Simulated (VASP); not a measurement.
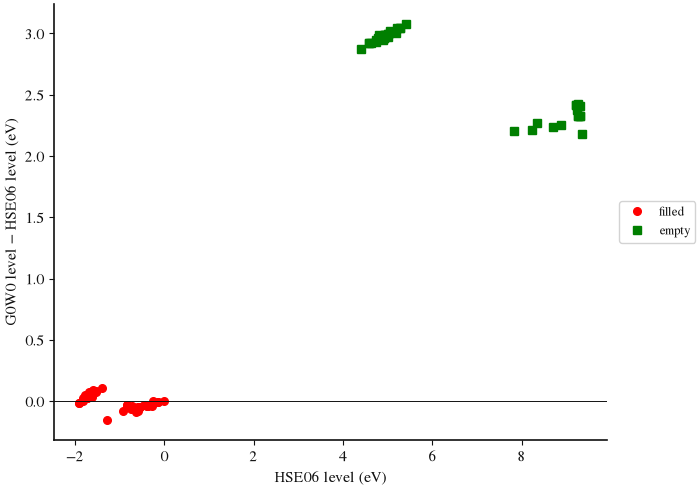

Change of each level from HSE06 to G0W0 against its HSE06 energy, both sets counted from their own valence top.

System: SO₂, space group Aea2, 6 atoms in the primitive cell; a = 6.07 Å, b = 4.27 Å, c = 4.27 Å, α = 88.10°, β = 90.00°, γ = 90.00°. Starting point: HSE06, VASP PAW PBE potentials, release 64 (S_GW, O_GW), no spin polarisation, no spin-orbit coupling, 2×4×4 k mesh, 450 eV cutoff, Gaussian smearing of 0.01 eV (VASP 6.6.1). Many-body step: G0W0 with GW iterations 1, cutoff of the response function 70 eV, frequency points 50 and empty bands 147.

Q: What does G0W0 do to the gap?

A: Over the k points that were corrected, the smallest gap goes from 4.40 eV in HSE06 (Y to Γ) to 7.28 eV in G0W0 (Y to Γ), a change of +2.88 eV (+65 %).

Q: Is the correction a rigid shift of the empty levels?

A: Counted from the valence top, the lowest empty level moves by +2.88 eV at Γ, +3.01 eV at Y and +2.92 eV at Z; over the 14 points that were corrected the shifts run from +2.88 to +3.05 eV: a spread of 0.17 eV on a mean of 2.97 eV, so one scissor shift describes this level well.

Q: What are the quasiparticle weights at the band edges?

A: The quasiparticle weight (renormalisation factor) lies between 0.82 and 0.84 for the top filled and first empty levels.

| k point | HSE06 direct gap (eV) | G0W0 direct gap (eV) |
| --- | --- | --- |
| Γ | 5.09 | 8.02 |
| Y | 5.19 | 8.19 |
| Z | 5.40 | 8.36 |

The k mesh is coarse (spacing up to 0.52 Å⁻¹), so the values aren't converged, least of all with exact exchange. Bands, screening cutoff and mesh are small and nothing is extrapolated, so the quasiparticle values aren't converged. The PAW data sets were made with another functional. The cell was derived from a database entry in an earlier step, so it needn't be the measured one.

Run time: the VASP run behind this (6 atoms in its input) took 64 min (wall time) on one MPI rank of Intel Xeon Platinum 8488C (Sapphire Rapids). Command: `mpirun -np 1 vasp_std > vasp.out`. The host was shared with other jobs, which can slow a run.
